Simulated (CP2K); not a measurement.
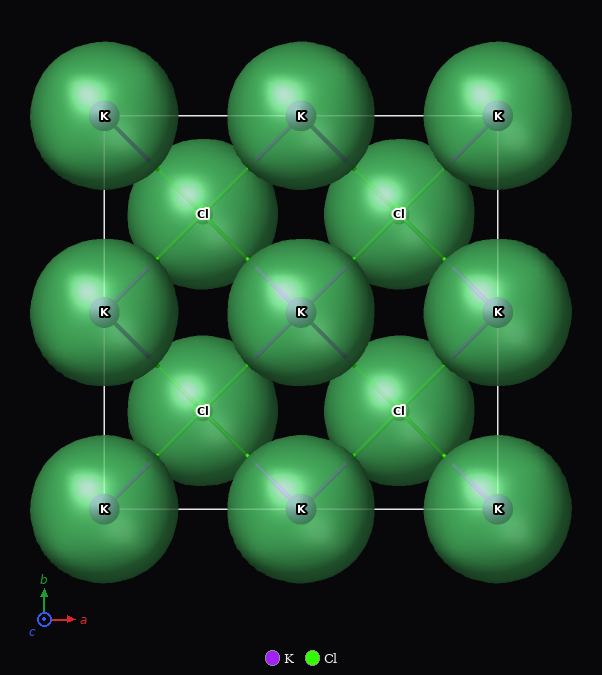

The picture shows: KCl. Isosurface of the valence pseudo-density at 0.1 e/Å³ (green), seen along the c axis. Sticks mark near contacts.

Space group Pm-3m; a cell that goes back to a database of computed crystals (as listed there, or changed since), not necessarily the ambient phase.

Theory: Kohn-Sham DFT of a periodic cell, PBE-hybrid, GTH-PBE0 with UZH-DZVP basis (CP2K).

In a pseudopotential calculation such maps are meaningful between the atoms, not at the nuclei.

**How is the density connected at this value?**

At this value the density breaks into separate islands; it holds about 90 % of the electrons treated as valence. It bridges none of the near contacts. It is pinched off along the shortest K–Cl (3.32 Å) contacts. On the grid the lowest density along these lines, outside the cores, is 0.08 e/Å³ (K–Cl, 3.32 Å).

Run time: the PBE-hybrid single point behind this (16 atoms in its input) took 95 s of wall time on 4 threads of Arm Neoverse N1. The command was `OMP_NUM_THREADS=4 cp2k.psmp -i kcl_scf.inp -o kcl_scf.out`. The host was shared, so the time is rough.
